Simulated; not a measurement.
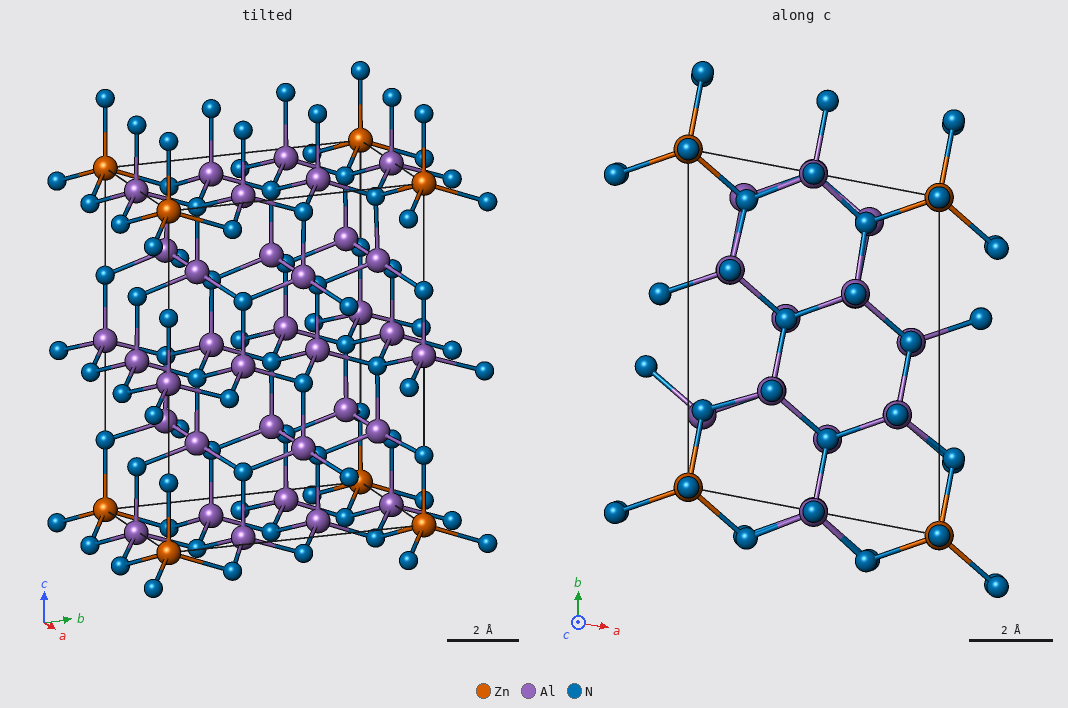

This ball-and-stick model is shown slightly off an axis and along the c axis. The frame is the cell (the run's own, in a reduced setting); atoms at its boundary are shown with their periodic copies. Some neighbours outside the box are added.

Lattice: a = 6.220 Å, b = 8.228 Å, c = 9.960 Å, α = 90.00°, β = 90.00°, γ = 100.89°.

The composition is Al₂₃ZnN₂₄.

To which atoms is each Zn bonded?

Four N in a tetrahedral arrangement at about 2.0 Å.

To which atoms is each Al bonded?

Four N in a tetrahedral arrangement at about 1.8 to 1.9 Å.

How do the bonded atoms link up through the crystal?

The bonds build a three-dimensional framework.

The cell started as a structure as deposited in the Crystallography Open Database, repeated into a supercell with a point defect put in. The atoms were relaxed in a fixed cell with DFT, PBE, plane-wave PAW, scalar-relativistic, frozen cores.

Cost: the run behind this (48 atoms in its input) took 3.6 min of wall time on 4 threads of Arm Neoverse V1, with a peak memory of 2.6 GiB. The host was shared with other jobs. The program was a development build.
